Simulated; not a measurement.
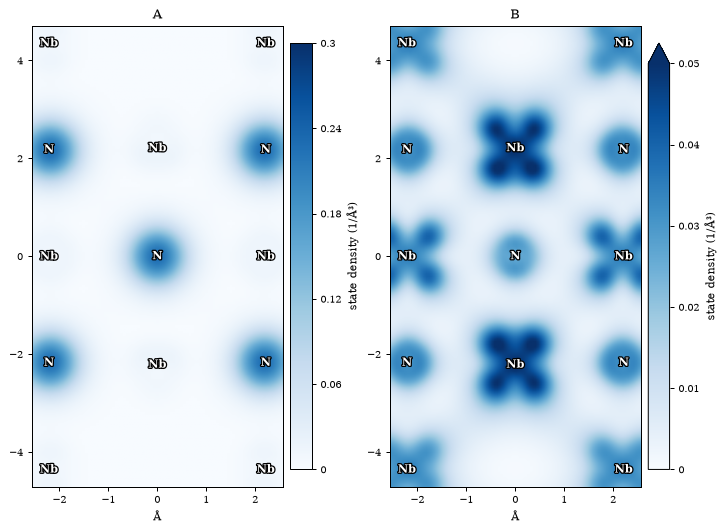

Nb4N3: densities of the states in two energy windows, on the (100) plane of the conventional cell.

Space group I4/mmm; the calculation finds a residual pressure of about −5 GPa at this fixed cell. The cell comes from a database of computed structures, not from a measurement.

Method: DFT PBE, scalar-relativistic, plane waves, PAW.

Core electrons are frozen (PAW), so the fields are smoothed inside the atomic spheres.

```
CELL_PARAMETERS angstrom
4.42921 0.00000 0.00000
0.00000 4.42921 0.00000
0.00000 0.00000 8.71181
ATOMIC_POSITIONS crystal
Nb 0.50000 0.00000 0.00000
Nb 0.00000 0.50000 0.50000
Nb 0.00000 0.00000 0.74612
Nb 0.50000 0.50000 0.24612
Nb 0.00000 0.00000 0.25388
Nb 0.50000 0.50000 0.75388
Nb 0.00000 0.50000 0.00000
Nb 0.50000 0.00000 0.50000
N 0.50000 0.00000 0.25000
N 0.00000 0.50000 0.75000
N 0.00000 0.50000 0.25000
N 0.50000 0.00000 0.75000
N 0.00000 0.00000 0.00000
N 0.50000 0.50000 0.50000
```

The windows, about the Fermi level, are −16.9 to −14.6 eV and 0.0 to +1.2 eV. Which panel shows which?

Answer. Panel A: −16.9 to −14.6 eV, a separate group of bands (semicore or deep states), mainly N 2s (70 %), Nb 4d (20 %) and Nb 5s (10 %).
Panel B: 0.0 to +1.2 eV, the empty states just over the Fermi level, mainly Nb 4d (85 %) and N 2p (10 %).
The characters are Löwdin shares on a minimal set of atomic orbitals.

Time and hardware: of two timed runs behind this (inputs of 7 atoms), the shorter took 3.3 s of wall time and the longer 20 s, on 2 threads of Intel Xeon Platinum 8488C (Sapphire Rapids). Launch command: `dft run input.yaml --threads 2 --pin off --max-ram 5120MiB --backend cpu --events-out ev --progress --plain --runs-dir out`. The hosts were shared with other jobs. The program was a development build.
